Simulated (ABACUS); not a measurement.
## Run report: WO$_{2}$, single-point calculation (part 1 of 2)

The run: single-point calculation of WO$_{2}$ (6 atoms in the cell). Method and program: Kohn-Sham DFT of a periodic cell, PBE, PseudoDojo NC SR 0.4.1 PBE standard, no spin polarisation (ABACUS 3.10.1).

The structure derives from an entry of the Crystallography Open Database. It belongs to a series of runs on one base structure; here: atoms moved at random by about 0.05 A.

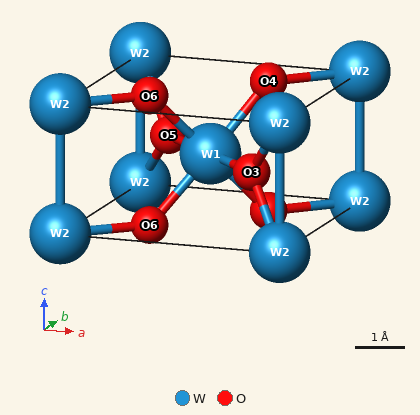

**Figure 1.** The structure (ball-and-stick view of the cell of the calculation, seen slightly off an axis; atoms are numbered from 1 in the order of the input). Near neighbours in the crystal (not all of them lie inside the picture): W has 6 O at 1.88 to 2.12 Å and 2 W at 2.77 Å; O has 3 W at 1.88 to 2.12 Å.

Input:
```
INPUT_PARAMETERS
suffix              WO2
calculation         scf
basis_type          pw
pseudo_dir          ./
symmetry            1
dft_functional      pbe
ecutwfc             84
pseudo_rcut         10
nspin               1
nbands              32
ks_solver           dav
smearing_method     fd
smearing_sigma      0.00367493
scf_thr             1e-08
scf_nmax            100
mixing_type         broyden
mixing_beta         0.7
cal_force           1
cal_stress          1
out_chg             1
out_pot             2
out_elf             1
```

File STRU:
```
ATOMIC_SPECIES
W 183.8400 W.upf
O 15.9990 O.upf

LATTICE_CONSTANT
1.8897261246

LATTICE_VECTORS
4.8600000000 0.0000000000 0.0000000000
0.0000000000 4.8600000000 0.0000000000
0.0000000000 0.0000000000 2.7700000000

ATOMIC_POSITIONS
Direct

W
0.0
2
0.5016470000 0.4995410000 0.4984630000 1 1 1
-0.0024390000 0.0045630000 0.0052700000 1 1 1

O
0.0
4
0.7964090000 0.2053450000 0.5153960000 1 1 1
0.6983600000 0.6861510000 0.0123740000 1 1 1
0.2033230000 0.7965180000 0.4802910000 1 1 1
0.2985080000 0.2956790000 -0.0011880000 1 1 1
```

File KPT:
```
K_POINTS
0
Gamma
6 6 10 0 0 0
```

Machine: 4 threads of AMD EPYC (Zen 5), 16 GiB of memory available, shared host.

Launched with:
```bash
OMP_NUM_THREADS=1 mpirun -np 4 abacus > log
```

What the program printed:
```
ABACUS v3.10.1

               Atomic-orbital Based Ab-initio Computation at UStc

 ------------------------------------------------------------------------------------

 READING GENERAL INFORMATION
                           global_out_dir = OUT.WO2/
                           global_in_card = INPUT
                               pseudo_dir = ./
                              orbital_dir =
                                    DSIZE = 4
                                    GSIZE = 1

 READING UNITCELL INFORMATION
                                    ntype = 2
                  lattice constant (Bohr) = 1.88973
              lattice constant (Angstrom) = 1

 READING ATOM TYPE 1
                               atom label = W
                      L=0, number of zeta = 1
                      L=1, number of zeta = 1
                      L=2, number of zeta = 1
             number of atom for this type = 2

 READING ATOM TYPE 2
                               atom label = O
                      L=0, number of zeta = 1
                      L=1, number of zeta = 1
                      L=2, number of zeta = 1
             number of atom for this type = 4

                        TOTAL ATOM NUMBER = 6
DIRECT COORDINATES
    atom                   x                   y                   z     mag                  vx                  vy                  vz
taud_W1            0.5016470000        0.4995410000        0.4984630000  0.0000        0.0000000000        0.0000000000        0.0000000000
taud_W2            0.9975610000        0.0045630000        0.0052700000  0.0000        0.0000000000        0.0000000000        0.0000000000
taud_O1            0.7964090000        0.2053450000        0.5153960000  0.0000        0.0000000000        0.0000000000        0.0000000000
taud_O2            0.6983600000        0.6861510000        0.0123740000  0.0000        0.0000000000        0.0000000000        0.0000000000
taud_O3            0.2033230000        0.7965180000        0.4802910000  0.0000        0.0000000000        0.0000000000        0.0000000000
taud_O4            0.2985080000        0.2956790000        0.9988120000  0.0000        0.0000000000        0.0000000000        0.0000000000

                          Volume (Bohr^3) = 441.519
                             Volume (A^3) = 65.4262

 Lattice vectors: (Cartesian coordinate: in unit of a_0)
                +4.86                  +0                  +0
                   +0               +4.86                  +0
                   +0                  +0               +2.77
 Reciprocal vectors: (Cartesian coordinate: in unit of 2 pi/a_0)
            +0.205761                  -0                  +0
                   -0           +0.205761                  -0
                   +0                  -0           +0.361011
 The esolver type has been set to : ksdft_pw

                PAO radial cut off (Bohr) = 10

 Read in pseudopotential file is W.upf
                     pseudopotential type = NC
          exchange-correlation functional = PBE
                 nonlocal core correction = 1
                        valence electrons = 14
                                     lmax = 3
                           number of zeta = 4
                     number of projectors = 8
                           L of projector = 0
                           L of projector = 0
                           L of projector = 1
                           L of projector = 1
                           L of projector = 2
                           L of projector = 2
                           L of projector = 3
                           L of projector = 3
                PAO radial cut off (Bohr) = 10

 Read in pseudopotential file is O.upf
                     pseudopotential type = NC
          exchange-correlation functional = PBE
                 nonlocal core correction = 1
                        valence electrons = 6
                                     lmax = 2
                           number of zeta = 2
                     number of projectors = 5
                           L of projector = 0
                           L of projector = 0
                           L of projector = 1
                           L of projector = 1
                           L of projector = 2
     initial pseudo atomic orbital number = 36

 SETUP THE ELECTRONS NUMBER
             electron number of element W = 14
       total electron number of element W = 28
             electron number of element O = 6
       total electron number of element O = 24
            AUTOSET number of electrons:  = 52
                           occupied bands = 26
                                   NBANDS = 32
                                   NLOCAL = 54

%%%%%%%%%%%%%%%%%%%%%%%%%%%%%%%%%%%%%%%%%%%%%%%%%%%%%%%%%%%%%%%%%%%%%%%%%%%%%%%%%%%%%%%%%%%%%%%%%%%%%%%%%%
 Warning: the number of valence electrons in pseudopotential > 6 for W: [Xe] 4f14 5d4 6s2
 Pseudopotentials with additional electrons can yield (more) accurate outcomes, but may be less efficient.
 If you're confident that your chosen pseudopotential is appropriate, you can safely ignore this warning.
%%%%%%%%%%%%%%%%%%%%%%%%%%%%%%%%%%%%%%%%%%%%%%%%%%%%%%%%%%%%%%%%%%%%%%%%%%%%%%%%%%%%%%%%%%%%%%%%%%%%%%%%%%

 SETUP THE PLANE WAVE BASIS
 energy cutoff for charge/potential (unit:Ry) = 336
            fft grid for charge/potential = [ 54, 54, 32 ]
                        fft grid division = [ 1, 1, 1 ]
        big fft grid for charge/potential = [ 54, 54, 32 ]
                                     nbxx = 23328
                                     nrxx = 23328

 SETUP PLANE WAVES FOR CHARGE/POTENTIAL
                    number of plane waves = 45959
                         number of sticks = 2241

 PARALLEL PW FOR CHARGE/POTENTIAL
     PROC   COLUMNS(POT)             PW
        1            560          11490
        2            561          11491
        3            560          11488
        4            560          11490
 --------------- sum -------------------
        4           2241          45959
                            number of |g| = 2445
                                  max |g| = 30.3913
                                  min |g| = 0.0423377

----------- Double Check Mixing Parameters Begin ------------
mixing_type: broyden
mixing_beta: 0.7
mixing_gg0: 1
mixing_gg0_min: 0.1
mixing_ndim: 8
----------- Double Check Mixing Parameters End ------------

 LATTICE VECTORS: (CARTESIAN COORDINATE: IN UNIT OF A0)
                +4.86                  +0                  +0
                   +0               +4.86                  +0
                   +0                  +0               +2.77
                       right hand lattice = 1
                                   NORM_A = 4.86
                                   NORM_B = 4.86
                                   NORM_C = 2.77
                           ALPHA (DEGREE) = 90
                           BETA  (DEGREE) = 90
                           GAMMA (DEGREE) = 90

 The lattice vectors have been changed (STRU_SIMPLE.cif)

(for optimal symmetric configuration:)
                             BRAVAIS TYPE = 5
                     BRAVAIS LATTICE NAME = 05. Tetrogonal P (simple)
                                    ibrav = 5
                                    IBRAV = 5
                                  BRAVAIS = SIMPLE TETROGONAL CELL
                       LATTICE CONSTANT A = 4.86
                                C/A RATIO = 0.569959
Original cell was already a primitive cell.
                        ROTATION MATRICES = 16
              PURE POINT GROUP OPERATIONS = 1
                   SPACE GROUP OPERATIONS = 1
                              POINT GROUP = C_1
               POINT GROUP IN SPACE GROUP = C_1

 SETUP K-POINTS
                                    nspin = 1
                   Input type of k points = Monkhorst-Pack(Gamma)
                                   nkstot = 360
                       right hand lattice = 1
(for reciprocal lattice: )
                             BRAVAIS TYPE = 5
                     BRAVAIS LATTICE NAME = 05. Tetrogonal P (simple)
                                    ibrav = 5
                       right hand lattice = 1
(for k-lattice: )
                             BRAVAIS TYPE = 5
                     BRAVAIS LATTICE NAME = 05. Tetrogonal P (simple)
                                    ibrav = 5
                       right hand lattice = 1
                        ROTATION MATRICES = 16
                               nkstot_ibz = 184
K-POINTS REDUCTION ACCORDING TO SYMMETRY
     IBZ    DIRECT_X    DIRECT_Y    DIRECT_Z  WEIGHT  ibz2bz
       1  0.00000000  0.00000000  0.00000000  0.0028       0
       2  0.16666667  0.00000000  0.00000000  0.0056       1
       3  0.33333333  0.00000000  0.00000000  0.0056       2
       4  0.50000000  0.00000000  0.00000000  0.0028       3
       5  0.00000000  0.16666667  0.00000000  0.0056       6
       6  0.16666667  0.16666667  0.00000000  0.0056       7
       7  0.33333333  0.16666667  0.00000000  0.0056       8
       8  0.50000000  0.16666667  0.00000000  0.0056       9
       9  0.33333333 -0.16666667  0.00000000  0.0056      10
      10 -0.16666667  0.16666667  0.00000000  0.0056      11
      11  0.00000000  0.33333333  0.00000000  0.0056      12
      12  0.16666667  0.33333333  0.00000000  0.0056      13
      13  0.33333333  0.33333333  0.00000000  0.0056      14
      14  0.50000000  0.33333333  0.00000000  0.0056      15
      15 -0.33333333  0.33333333  0.00000000  0.0056      16
      16 -0.16666667  0.33333333  0.00000000  0.0056      17
      17  0.00000000  0.50000000  0.00000000  0.0028      18
      18  0.16666667  0.50000000  0.00000000  0.0056      19
      19  0.33333333  0.50000000  0.00000000  0.0056      20
      20  0.50000000  0.50000000  0.00000000  0.0028      21
      21  0.00000000  0.00000000  0.10000000  0.0056      36
      22  0.16666667  0.00000000  0.10000000  0.0056      37
      23  0.33333333  0.00000000  0.10000000  0.0056      38
      24  0.50000000  0.00000000  0.10000000  0.0056      39
      25  0.33333333  0.00000000 -0.10000000  0.0056      40
      26  0.16666667  0.00000000 -0.10000000  0.0056      41
      27  0.00000000  0.16666667  0.10000000  0.0056      42
      28  0.16666667  0.16666667  0.10000000  0.0056      43
      29  0.33333333  0.16666667  0.10000000  0.0056      44
      30  0.50000000  0.16666667  0.10000000  0.0056      45
[... 154 further k points ...]

                               nkstot now = 184
[... K-POINTS DIRECT COORDINATES: 184 rows ...]

           k-point number in this process = 184
       minimum distributed K point number = 184
[... stars of the k points ...]

[... K-POINTS CARTESIAN COORDINATES: 184 rows ...]

[... K-POINTS DIRECT COORDINATES: 184 rows ...]

 SETUP PLANE WAVES FOR WAVE FUNCTIONS
     energy cutoff for wavefunc (unit:Ry) = 84
              fft grid for wave functions = [ 54, 54, 32 ]
                    number of plane waves = 7321
                         number of sticks = 665

 PARALLEL PW FOR WAVE FUNCTIONS
     PROC   COLUMNS(POT)             PW
        1            166           1830
        2            166           1830
        3            167           1831
        4            166           1830
 --------------- sum -------------------
        4            665           7321

 SETUP NONLOCAL PSEUDOPOTENTIALS IN PLANE WAVE BASIS
 W non-local projectors:
 projector 1 L=0
 projector 2 L=0
 projector 3 L=1
 projector 4 L=1
 projector 5 L=2
 projector 6 L=2
 projector 7 L=3
 projector 8 L=3
 O non-local projectors:
 projector 1 L=0
 projector 2 L=0
 projector 3 L=1
 projector 4 L=1
 projector 5 L=2
      TOTAL NUMBER OF NONLOCAL PROJECTORS = 116

 Init Non-Local PseudoPotential table :
 Init Non-Local-Pseudopotential done.

                                     npwx = 1450

 Make real space PAO into reciprocal space.
       max mesh points in Pseudopotential = 1001
     dq(describe PAO in reciprocal space) = 0.01
                                    max q = 1104

 number of pseudo atomic orbitals for W is 4
WARNING: norm of atomic wavefunction # 3 of atomic type W is 0.999981, renormalized
WARNING: norm of atomic wavefunction # 4 of atomic type W is 0.99991, renormalized

 number of pseudo atomic orbitals for O is 2

 -------------------------------------------
 SELF-CONSISTENT
 -------------------------------------------
                                 init_chg = atomic

 PW ALGORITHM --------------- ION=   1  ELEC=   1--------------------------------

 Density error is 1.55111459066
                          Error Threshold = 0.01
----------------------------------------------------------
     Energy           Rydberg                 eV
----------------------------------------------------------
 E_KohnSham     -435.1056511023      -5919.9160869908
 E_Harris       -431.9594236259      -5877.1094661078
 E_Fermi        1.1317274516         15.3979419241
----------------------------------------------------------

 PW ALGORITHM --------------- ION=   1  ELEC=   2--------------------------------

 Density error is 2.44282127618
                          Error Threshold = 0.00298291267435
----------------------------------------------------------
     Energy           Rydberg                 eV
----------------------------------------------------------
 E_KohnSham     -435.2988636183      -5922.5448781335
 E_Harris       -436.8292419885      -5943.3667440640
 E_Fermi        1.0915044013         14.8506792500
----------------------------------------------------------

 PW ALGORITHM --------------- ION=   1  ELEC=   3--------------------------------

 Density error is 0.0363304052877
                          Error Threshold = 0.00298291267435
----------------------------------------------------------
     Energy           Rydberg                 eV
----------------------------------------------------------
 E_KohnSham     -435.8014787636      -5929.3833080115
 E_Harris       -436.0968946420      -5933.4026472363
 E_Fermi        1.1300200207         15.3747111353
----------------------------------------------------------

 PW ALGORITHM --------------- ION=   1  ELEC=   4--------------------------------

 Density error is 0.0533054201828
                          Error Threshold = 6.98661640147e-05
----------------------------------------------------------
     Energy           Rydberg                 eV
----------------------------------------------------------
 E_KohnSham     -435.8022683120      -5929.3940503683
 E_Harris       -435.9168022606      -5930.9523646838
 E_Fermi        1.1201834071         15.2408771419
----------------------------------------------------------

 PW ALGORITHM --------------- ION=   1  ELEC=   5--------------------------------

 Density error is 0.0272411121252
                          Error Threshold = 6.98661640147e-05
```

The PBE single point behind this (6 atoms in its input) needed 96 s of wall time on 4 MPI ranks of AMD EPYC 9R45 (Zen 5). The machine was shared, so the time is rough.
